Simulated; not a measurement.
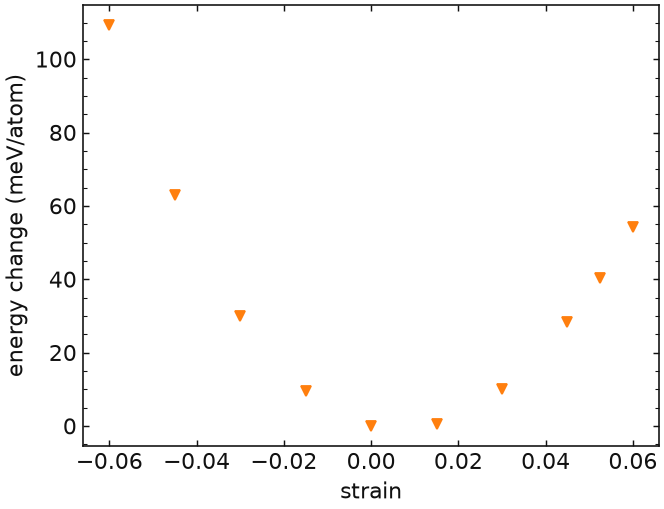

Plotted: energy change against strain for TaN, space group P-6m2 (No. 187).

Cell as given: a = 2.938 Å, b = 2.938 Å, c = 2.883 Å, α = 90.00°, β = 90.00°, γ = 120.00°; 2 atoms.

How it was computed, with an electronic-structure code: homogeneous strain of a crystal along one Voigt pattern with engineering shear, fractional coordinates fixed, by plane-wave density functional theory with PAW datasets, free energies less that of the undisturbed cell; scalar-relativistic. Level: PBE, no spin polarisation.

```csv
setting,value
wave cutoff,420 eV
k mesh,18×18×16
occupations,Fermi–Dirac
smearing width,0.02 eV
k shift,"(0, 0, 0) (mesh steps)"
start,as given
strain pattern,"(0, 1, 0, 0, 0, 0) (xx yy zz yz xz xy with engineering shear)"
```

Give the values behind the plot as a table.

```csv
strain,energy change (meV/atom)
-0.0600,109
-0.0450,63
-0.0300,30
-0.0150,9
0.0000,0
0.0150,0
0.0300,10
0.0450,28
0.0525,40
0.0600,54
```

Keep in mind: narrow smearing for a metal; reference crystal is not relaxed.

Run times: 10 of the runs behind this (PBE single point; inputs of 2 atoms) needed 2.3 to 5.9 s of wall time each (median 5.7 s), on one thread of AMD EPYC 9R45 (Zen 5). The hosts were shared, so the times are rough. The program was a development build.
